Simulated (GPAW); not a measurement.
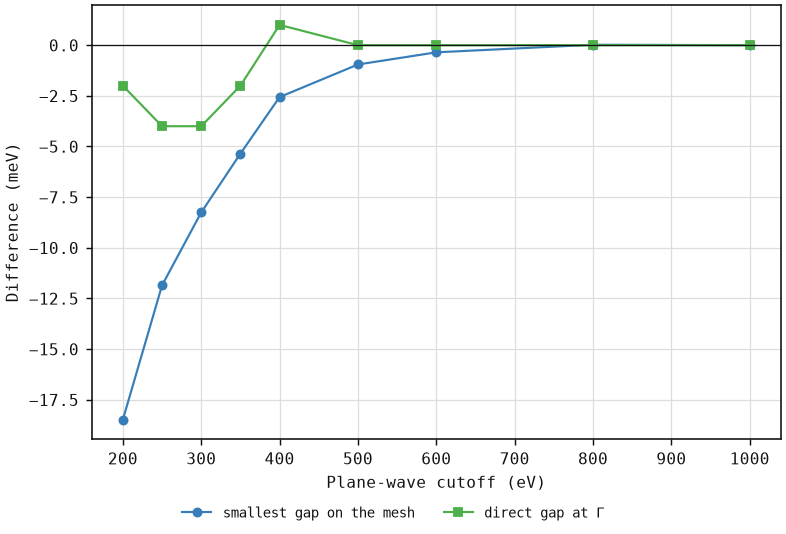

Gaps of CsH, space group I4mm, 2 atoms in the primitive cell, atoms moved at random, drawn with an rms of 0.02 Å (a = 4.509 Å, c = 6.376 Å (tetragonal axes)) as the plane-wave cutoff is raised, all else fixed. The plot shows differences from the last run. Method: PBE, GPAW PAW data sets (gpaw-data 1.2.1), no spin polarisation, no spin-orbit coupling, 5×5×5 k mesh, Fermi-Dirac smearing of 0.05 eV (GPAW).

### How well are these gaps converged with the plane-wave cutoff?

The smallest gap on the mesh starts −18 meV from the last run and stays within 10 meV of it from 300 eV on. The direct gap at Γ stays within 10 meV of the last run throughout.

| plane-wave cutoff | smallest gap on the mesh (eV) | direct gap at Γ (eV) |
| --- | --- | --- |
| 200 eV | 2.769 | 6.925 |
| 250 eV | 2.776 | 6.923 |
| 300 eV | 2.779 | 6.923 |
| 350 eV | 2.782 | 6.925 |
| 400 eV | 2.785 | 6.928 |
| 500 eV | 2.786 | 6.927 |
| 600 eV | 2.787 | 6.927 |
| 800 eV | 2.787 | 6.927 |
| 1000 eV | 2.787 | 6.927 |

The k mesh is coarse. Spin-orbit coupling is left out, which matters for Cs. LDA, GGA and most meta-GGA functionals understate gaps.

Cost: 9 timed runs behind this took 7.8 to 77 s of wall time each (median 20 s), on one thread of Arm Neoverse V1. The hosts were shared with other jobs.
